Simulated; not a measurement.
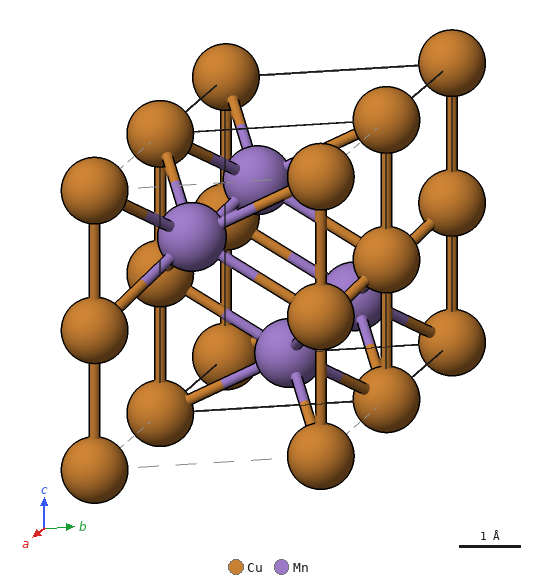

An orthographic ball-and-stick view of the structure, slightly off an axis. A 2×1×1 array of cells is drawn; the conventional unit cell has the solid edges. Cell: a = 3.856 Å, b = 3.856 Å, c = 4.786 Å, α = 90.00°, β = 90.00°, γ = 120.00°.

What is this?

The material is MnCu. It belongs to space group P6_3/mmc (No. 194) and has a primitive hexagonal lattice. Type of structure: nickel arsenide (NiAs) type. Cell content 2 Mn, 2 Cu; Z = 2. Each Cu atom is coordinated by six Mn and two Cu in a distorted cubic arrangement (about 2.5 Å to Mn, 2.4 Å to Cu). Each Mn atom is coordinated by six Cu at about 2.5 Å. The bonds build a three-dimensional framework.

The initial geometry was a structure as deposited in the Crystallography Open Database, with elements exchanged, so it need not be a known form of the compound. It is drawn as it came out of a relaxation with DFT PBE, scalar-relativistic, plane waves, PAW.

Timing: the PBE cell relaxation behind this (4 atoms in its input) needed 1.8 min of wall time on one thread of AMD EPYC 7R43 (Zen 3), with a peak memory of 0.77 GiB. The host was shared with other jobs. The program was a development build.
